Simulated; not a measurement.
TaN: several calculations on one system

Part 1: Relaxation

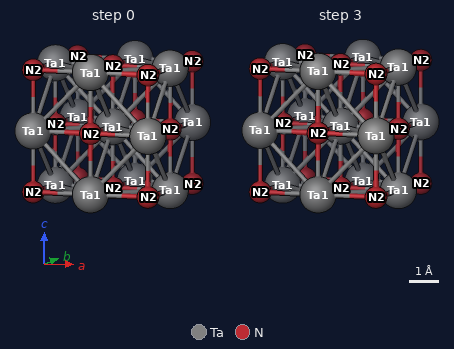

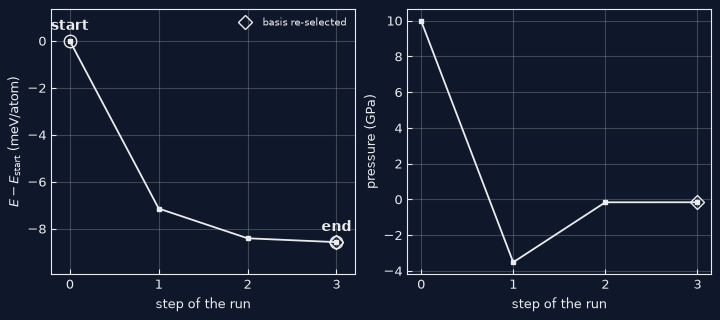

First and last geometry of a relaxation of crystalline TaN (set up in Fm-3m) (coarse preliminary run), with the history of the run. The picture is a ball-and-stick view of the conventional cell (4 times the calculation's cell), seen slightly off an axis. Lengths and directions refer to the drawn axes.

Method: DFT r2SCAN, scalar-relativistic, plane waves, PAW. Set-up: plane-wave cutoff 500 eV; k-point mesh 8 × 8 × 8; occupations gaussian; smearing width 0.1 eV; no spin polarisation; cell and atoms relaxed; force threshold 0.05 eV/Å; at most 80 steps.

Did the run converge, and what did it change?

Answer. It converged. After 2 accepted moves (3 points after the start) the energy has fallen by 8.6 meV per atom. All forces vanish by symmetry, so only the cell relaxes. The pressure goes from 10.00 to −0.16 GPa. The SCF was repeated once at an unchanged geometry on a basis and grid sized afresh for the cell, which shifted the energy by 0.2 meV per atom at most. No atom moves by more than 0.005 Å relative to the cell. The drawn cell changes as follows: a = b = c 4.358 → 4.398 Å (+0.9 %); the volume changes by +2.8 %. Among the contacts that change: Ta1–Ta1 3.082 → 3.110 Å, Ta1–N2 2.179 → 2.199 Å. The space group stays Fm-3m (No. 225).

Part 2: Relaxation

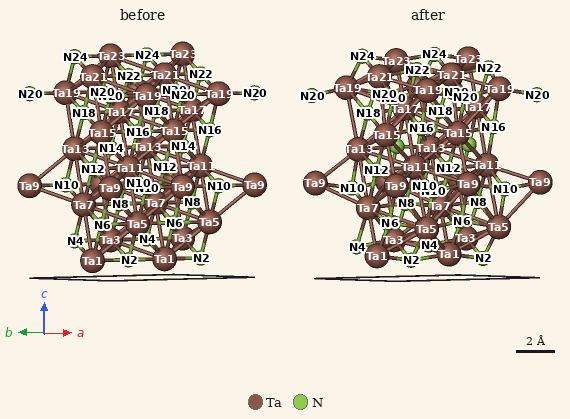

The structure of a slab of composition TaN (cut from the Fm-3m phase) before (left) and after (right) a relaxation, at one scale.

The picture is a ball-and-stick view of the 2 × 1 repeat of the cell, outlined in the plane, without the vacuum, seen from a free direction.

Case: (2 1 0) slab, atoms relaxed. The slab is the (2 1 0) face of TaN.

Theory: DFT r2SCAN, scalar-relativistic, plane waves, PAW. (plane-wave cutoff 500 eV; k-point mesh 9 × 7 × 1; occupations gaussian; smearing width 0.1 eV; no spin polarisation; dipole correction; atoms relaxed in a fixed cell; force threshold 0.02 eV/Å; at most 60 steps)

What changed between the two?

After 13 accepted moves (17 points after the start) the energy has fallen by 2.918 eV per cell of the calculation. The largest force component goes from 3.4 to 0.015 eV/Å. The line search rejected the trial steps at points 5, 11, 13 of the run, counted from 0. 1 step only repeated the SCF at the same geometry. The largest moves relative to the layer's centre, 0.38 Å, are those of Ta5 and Ta19. Ta19 goes at 47° to the normal (+c side). Largest moves by element: Ta 0.38 Å, N 0.37 Å. The cell doesn't change. Some distances before and after: Ta17–Ta23 3.109 → 2.731 Å, Ta19–Ta21 3.109 → 2.742 Å, N18–Ta19 2.198 → 2.547 Å, Ta13–Ta19 3.109 → 3.433 Å. Among the angles between lasting bonds that change: Ta1–N4–Ta5 180.0° → 156.7°, Ta19–N20–Ta19 180.0° → 158.7°, Ta3–N4–Ta3 180.0° → 161.8°.

Part 3: A change

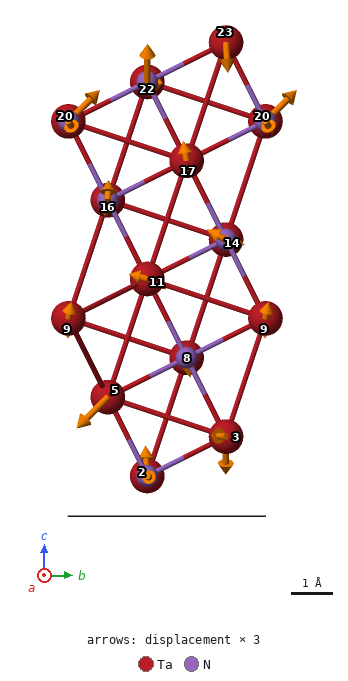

A (2 1 0) slab of TaN as cut from the relaxed bulk. The orange arrows show how the atoms are displaced, magnified 3 times. A ball-and-stick model of the 2 × 1 repeat of the cell, outlined in the plane, without the vacuum, seen along the a axis.

Computed with DFT r2SCAN, scalar-relativistic, plane waves, PAW. Settings: plane-wave cutoff 500 eV; occupations gaussian; smearing width 0.1 eV; no spin polarisation. The k-mesh is chosen for each cell (9×7×34, 9×7×1).

What was done to the structure, and with what result?

Answer. The atoms of the slab are relaxed at the bulk's in-plane cell. The surface energy (mean of the two faces) falls from 2.33 to 1.24 J/m². The top spacing, between the TaN and TaN planes, goes from 0.98 to 0.71 Å (−27.3 %), the bottom one (TaN to TaN) from 0.98 to 0.71 Å (−27.3 %). The top plane rumples by 0.28 Å. The lattice vectors keep their values. The largest moves relative to the layer's centre, 0.38 Å, are those of Ta atoms. Largest moves by element: Ta 0.38 Å, N 0.37 Å. Near-neighbour distances before and after: Ta–Ta 3.109 → 2.731 to 3.433 Å, N–Ta 2.198 → 2.021 to 2.547 Å.

Wall-clock times, where recorded: r2SCAN cell relaxation (2 atoms), 7.7 s on one thread of Arm Neoverse V1; r2SCAN single point (2 runs, 2 to 24 atoms), 15 s to 2.6 min each on 4 threads of Intel Xeon Platinum 8375C (Ice Lake); r2SCAN relaxation (24 atoms), 41 min on 4 threads of Intel Xeon Platinum 8375C (Ice Lake). Launch command of the longest: `dft run input.yaml --threads 4 --pin off --max-ram 10240MiB --backend cpu --events-out ev --progress --plain --runs-dir out`. This isn't a like-for-like benchmark. The hosts were shared with other jobs. The program was a development build.
